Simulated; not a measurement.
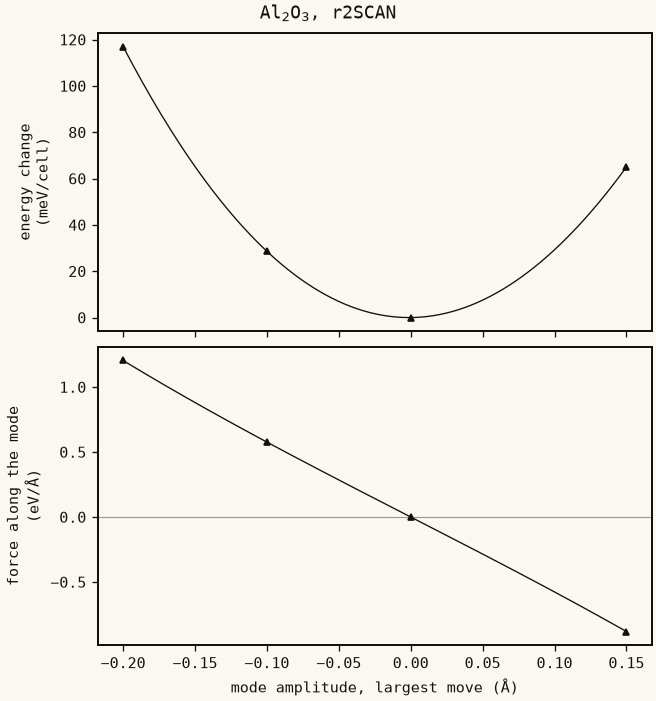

Plotted: energy change and force along the mode against mode amplitude for Al₂O₃, space group Pnnm (No. 58).

Starting cell:
```xyz
10
Lattice="4.6290 0.0000 0.0000 0.0000 9.6088 0.0000 0.0000 0.0000 2.9954" Properties=species:S:1:pos:R:3 pbc="T T T"
Al    1.9208    3.1786    1.4977
Al    2.7081    6.4302    1.4977
Al    4.2353    1.6258    0.0000
Al    0.3937    7.9830    0.0000
O     3.3914    2.1389    1.4977
O     0.0000    0.0000    0.0000
O     3.5520    6.9433    0.0000
O     1.0769    2.6655    0.0000
O     1.2376    7.4699    1.4977
O     2.3145    4.8044    1.4977
```

Displacement pattern for amplitude 1 (x, y, z for each atom, in the order of the cell):
| atom | x | y | z |
| --- | --- | --- | --- |
| Al1 | 0.11 | 0.04 | 0.00 |
| Al2 | 0.11 | 0.04 | 0.00 |
| Al3 | −0.11 | 0.04 | 0.00 |
| Al4 | −0.11 | 0.04 | 0.00 |
| O5 | −0.01 | 0.01 | 0.00 |
| O6 | −0.99 | −0.17 | 0.00 |
| O7 | 0.01 | 0.01 | 0.00 |
| O8 | 0.01 | 0.01 | 0.00 |
| O9 | −0.01 | 0.01 | 0.00 |
| O10 | 0.99 | −0.17 | 0.00 |

How it was computed, with an electronic-structure code: a normal mode of the cell frozen into a crystal at growing amplitude, by plane-wave density functional theory with PAW datasets, free energies less that of the undisturbed cell; scalar-relativistic. Level: r2SCAN, no spin polarisation.

wave cutoff 500 eV; k mesh 6×4×8; occupations Gaussian; smearing width 0.05 eV; k shift (0, 0, 0) (mesh steps); start relaxed.

Question: Is the starting structure at a minimum along this coordinate?

Answer: Yes: the energy rises on both sides of the starting structure, which is therefore a minimum along this path.

Question: How does the force along the mode vary with mode amplitude?

Answer: It falls from 1.20 eV/Å at mode amplitude −0.20 Å to −0.88 eV/Å at 0.15 Å, and changes sign near 0.00 Å.

The computed values:

```
mode amplitude, largest move (Å)  energy change (meV/cell)  force along the mode (eV/Å)
                           -0.20                     117.0                         1.20
                           -0.10                      28.6                         0.58
                            0.00                       0.0                         0.00
                            0.15                      65.0                        -0.88
```

Cost: 4 of the runs behind this (r2SCAN single point; inputs of 10 atoms) needed 21 to 33 s of wall time each, on 2 threads of Intel Xeon Platinum 8259CL (Skylake/Cascade Lake). Launch command: `dft run input.yaml --threads 2 --pin off --max-ram 5120MiB --backend cpu --events-out ev --progress --plain --runs-dir out`. The hosts were shared, so the times are rough. The program was a development build.
